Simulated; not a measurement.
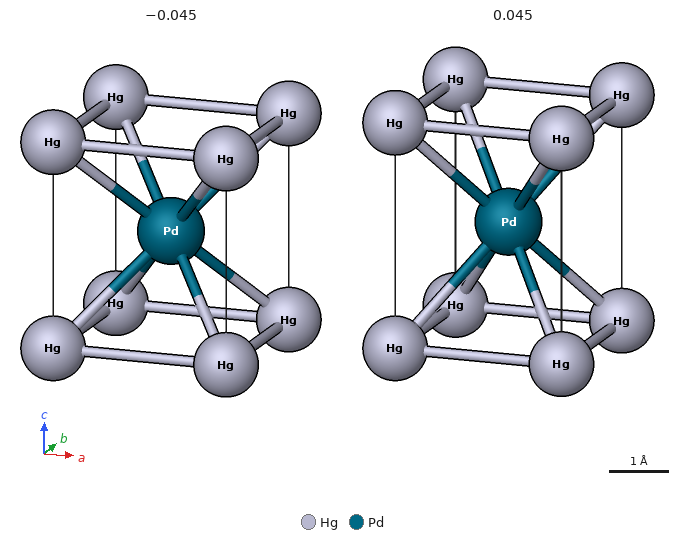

Solid HgPd (set up in P4/mmm), under uniaxial strain along c (a, b relaxed, atoms fixed by symmetry), with energies (extrapolated to zero smearing) counted from the relaxed crystal, which is the row at zero. The picture shows the first and the last member. Style: ball-and-stick. Shown: the cell of the calculation, slightly off an axis.

Computed with an electronic-structure code: DFT PBE, scalar-relativistic, plane waves, PAW. Settings: plane-wave cutoff 420 eV; k-point mesh 14 × 14 × 12; occupations gaussian; smearing width 0.1 eV; no spin polarisation; force threshold 0.008 eV/Å.

```json
{"strain": "−0.045", "energy (meV/atom)": "3.26", "a (Å)": "3.139", "c (Å)": "3.645"}
{"strain": "−0.03", "energy (meV/atom)": "?", "a (Å)": "?", "c (Å)": "?"}
{"strain": "−0.015", "energy (meV/atom)": "0.79", "a (Å)": "3.091", "c (Å)": "3.760"}
{"strain": "0.0", "energy (meV/atom)": "0.00", "a (Å)": "3.070", "c (Å)": "3.817"}
{"strain": "0.015", "energy (meV/atom)": "0.71", "a (Å)": "3.052", "c (Å)": "3.874"}
{"strain": "0.03", "energy (meV/atom)": "3.10", "a (Å)": "3.035", "c (Å)": "3.931"}
{"strain": "0.045", "energy (meV/atom)": "7.29", "a (Å)": "3.019", "c (Å)": "3.989"}
```

**Fill in the missing row.**

A parabola through three neighbouring rows (−0.045, −0.015, 0.0) gives, with Lagrange weights, (0.3333)(3.26) + (1.0000)(0.79) + (−0.3333)(0.00) = 1.88 meV/atom. The calculation gives 2.18 meV/atom (a = 3.115 Å, c = 3.702 Å). The estimate is 0.30 meV/atom too low. From the first member to the last: Hg–Hg 3.139 → 3.019 Å, Pd–Pd 3.139 → 3.019 Å, Hg–Pd 2.872 → 2.921 Å.

The whole series:

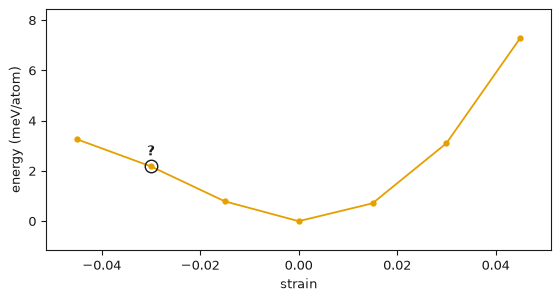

Wall time of the runs with 2 atoms in the input, where recorded: PBE single point, 10 s; PBE cell relaxation (6 runs), 50 to 63 s each. They ran on one thread (processor not recorded). Launch command: `dft run input.yaml --threads 1 --pin off --max-ram 1331MiB --backend cpu --events-out ev --progress --plain --runs-dir out`. This isn't a like-for-like benchmark. The program was a development build.
